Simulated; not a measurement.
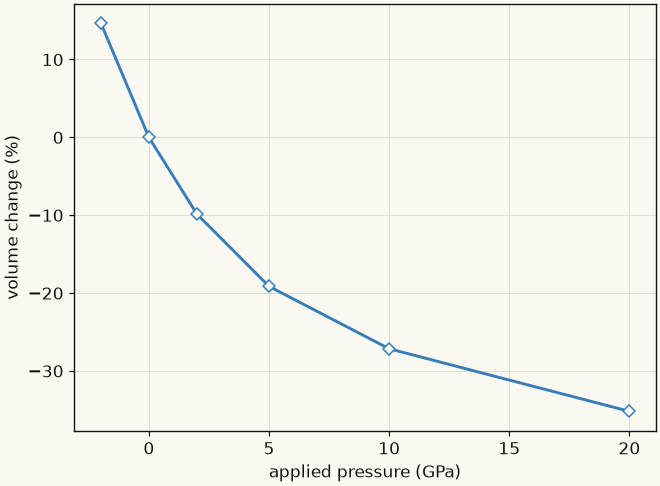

The figure shows the volume change against applied pressure for SiO₂, space group P4_32_12 (No. 96).

Structure:
```
CELL_PARAMETERS angstrom
5.08330 0.00000 0.00000
0.00000 5.08330 0.00000
0.00000 0.00000 7.09770
ATOMIC_POSITIONS crystal
Si 0.20600 0.20600 0.00000
Si 0.29400 0.70600 0.75000
Si 0.70600 0.29400 0.25000
Si 0.79400 0.79400 0.50000
O 0.59370 0.74110 0.67430
O 0.40630 0.25890 0.17430
O 0.74110 0.59370 0.32570
O 0.24110 0.90630 0.92430
O 0.25890 0.40630 0.82570
O 0.09370 0.75890 0.57570
O 0.90630 0.24110 0.07570
O 0.75890 0.09370 0.42430
```

Computed with an electronic-structure code: volume, enthalpy and cell of a crystal along a series of hydrostatic pressures at zero temperature, keeping its symmetry; changes are against the given cell; the k mesh follows the cell and the gap; plane waves with PAW datasets, Γ-centred k mesh. Level: PBE, no spin polarisation.

```tsv
setting	value
wave cutoff	420 eV
occupations	Gaussian
k mesh at zero pressure	6×6×4
smearing width at zero pressure	0.02 eV
```

From this curve and the settings, what does the calculation give for the band gap, change of a and change of c at the same points?

The band gap stays open and runs from 5.308 eV at applied pressure −2 GPa to 5.964 eV at 20 GPa. The change of a falls from 4.24 % at applied pressure −2 GPa to −11.64 % at 20 GPa. The change of c falls from 5.55 % at applied pressure −2 GPa to −16.99 % at 20 GPa.

```tsv
applied pressure (GPa)	band gap (eV)	change of a (%)	change of c (%)
-2	5.308	4.24	5.55
0	5.512	0.00	0.00
2	5.665	-2.98	-4.24
5	5.802	-5.92	-8.65
10	5.900	-8.62	-12.76
20	5.964	-11.64	-16.99
```

Keep in mind: xc potential rough in thin density.

Run times: 6 timed runs behind this (inputs of 12 atoms) needed 74 s to 5.8 min of wall time each (median 92 s), on 2 to 4 threads of Arm Neoverse V1. Among them: PBE cell relaxation, 74 s on 4 threads. Launch command of the longest: `dft run input.yaml --threads 2 --pin off --max-ram 5120MiB --backend cpu --events-out ev --progress --plain --runs-dir out`. The hosts were shared, so the times are rough. The program was a development build.
